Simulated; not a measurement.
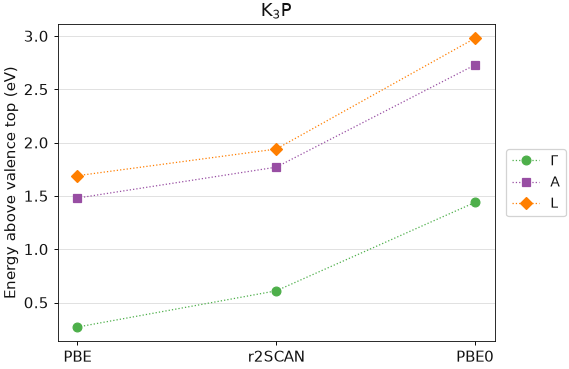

Lowest conduction level at each named k point, counted from the valence-band top at M, by several methods on one cell of K₃P, space group P6_3/mmc, 8 atoms in the cell, relaxed with r2SCAN; a = 5.674 Å, c = 10.035 Å (hexagonal axes). All runs are without spin-orbit coupling and carry no moments.

| method | program | Γ (eV) | A (eV) | L (eV) |
| --- | --- | --- | --- | --- |
| PBE | unnamed code | 0.27 | 1.48 | 1.69 |
| r2SCAN | unnamed code | 0.61 | 1.77 | 1.94 |
| PBE0 | unnamed code | 1.44 | 2.73 | 2.98 |

One method is left out: HSE06. Predict its row. It was run as: HSE06, built-in PAW set, 6×6×2 k mesh, 420 eV cutoff, fixed occupations.

HSE06 screens off the long-range part of PBE0's exact exchange, so it lies between PBE and PBE0, here 0.60 eV under PBE0 at Γ. HSE06 gives 0.84 eV at Γ, 2.07 eV at A and 2.31 eV at L, which is +0.57 eV from PBE at Γ.

Does HSE06 shift these levels rigidly from PBE?

The shifts are +0.57 eV at Γ, +0.59 eV at A and +0.62 eV at L, and at points that aren't plotted +0.62 eV (M), +0.68 eV (K) and +0.65 eV (H): over the named points that both runs hold, a spread of 0.11 eV on a mean of 0.62 eV, so one shift describes them only roughly.

How do the methods rank at Γ?

From low to high: PBE 0.27, r2SCAN 0.61, HSE06 0.84, PBE0 1.44 eV.

Settings. PBE: built-in PAW set, 6×6×4 k mesh, 420 eV cutoff, Fermi-Dirac smearing of 0.02 eV. r2SCAN: built-in PAW set, 6×6×4 k mesh, 500 eV cutoff, fixed occupations. PBE0: built-in PAW set, 6×6×2 k mesh, 420 eV cutoff, fixed occupations.

These are four of the 7 methods that were run on this cell. The cell comes from a database of computed structures, and whether it is the stable form of this composition wasn't checked. r2SCAN, HSE06 and PBE0: the PAW data sets were made with another functional. LDA, GGA and most meta-GGA functionals understate gaps. HSE06 and PBE0: the k mesh is thin for exact exchange.

Wall-clock times with 8 atoms in the input: r2SCAN single point, 14 s on 2 threads; PBE band structure, 14 s on 2 threads; HSE06 single point, 74 s on one NVIDIA H100 GPU, with 2 threads; PBE0 single point, 85 s on one NVIDIA H100 GPU, with 2 threads. They ran on 2 threads of AMD EPYC 7R13 (Zen 3), plus one NVIDIA H100 GPU for 2 of the runs. The times give a sense of scale, and aren't a controlled comparison. The hosts were shared with other jobs. The program was a development build.
